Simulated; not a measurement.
System InAs (space group P6_3mc, No. 186); source of the atomic positions: coordinates from a relaxation with DFT PBEsol, scalar-relativistic, plane waves, PAW.

Space group P6_3mc (No. 186). a = 4.295 Å, b = 4.295 Å, c = 7.058 Å, α = 90.00°, β = 90.00°, γ = 120.00°
```
atom  site  symmetry       x       y       z
  In    2b       3m.  0.6667  0.3333  0.5006
  As    2b       3m.  0.6667  0.3333  0.8749
```

Describe the stacking along c, with columns A (0, 0), B (1/3, 2/3), C (2/3, 1/3) of the hexagonal mesh.

In(B) – As(B) – In(C) – As(C) (four layers in 7.06 Å).

As layers alone: BC, the hexagonal close-packed type.

In: two tetrahedral sites, counted in one hexagonal cell.

Polytype symbol 2H, the symbol of a tetrahedral polytype (number of double layers in the repeat and lattice).

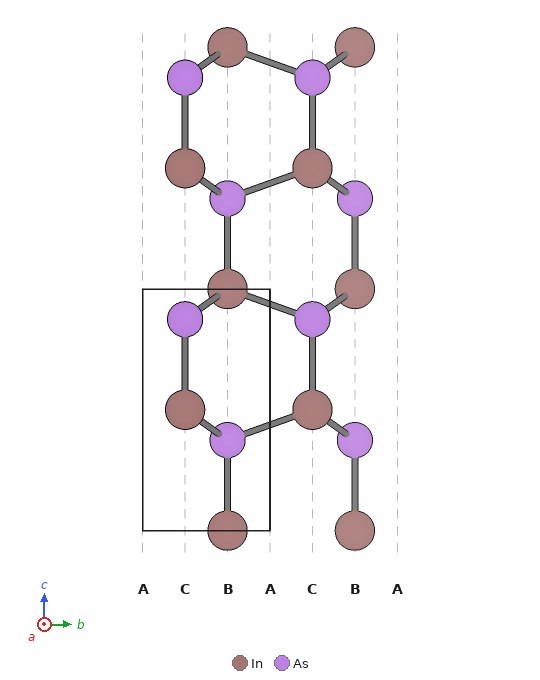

The picture looks along a close-packed row of the hexagonal mesh; c points upwards. The dashed lines mark the three columns A (0, 0), B (1/3, 2/3) and C (2/3, 1/3). The sequence starts with the first layer at or above the cell's origin.

Run time: a run of the PBEsol cell relaxation behind this (4 atoms in its input) needed 1.7 min (wall time) on one thread of AMD EPYC 7R43 (Zen 3), with a peak memory of 0.56 GiB. The host was shared, and the program was a development build.
